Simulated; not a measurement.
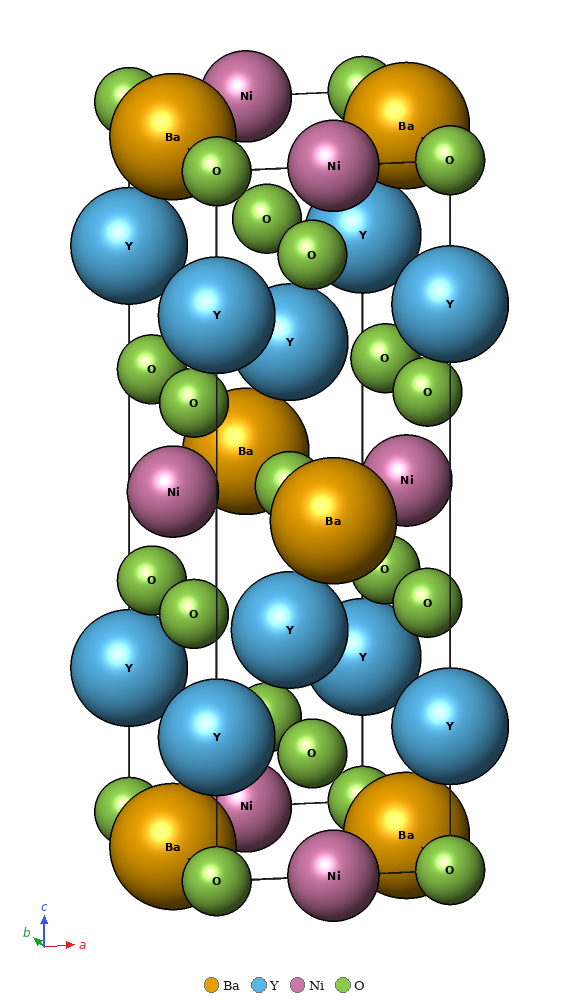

The crystal in a spheres-only representation, seen slightly off an axis. Thin lines show the conventional unit cell, with boundary atoms drawn in all their periodic places.

Cell dimensions are a = 3.75 Å, b = 5.74 Å, c = 11.28 Å, α = 90.00°, β = 90.00°, γ = 90.00°.

The composition is BaY₂NiO₅.

> Identify the Bravais lattice.

Body-centred orthorhombic.

> What is the Hermann-Mauguin symbol of the space group?

Immm (No. 71), with Ba on 2d, Y on 4i, Ni on 2b, O on 8l and O on 2a.

Shown is a measured structure from the Crystallography Open Database, scaled to 98.9 % of the listed volume, as it stood before any relaxation. A calculation with the program used it as input.

The run behind this (9 atoms in its input) needed 47 s on one thread (processor not recorded). The program was a development build.
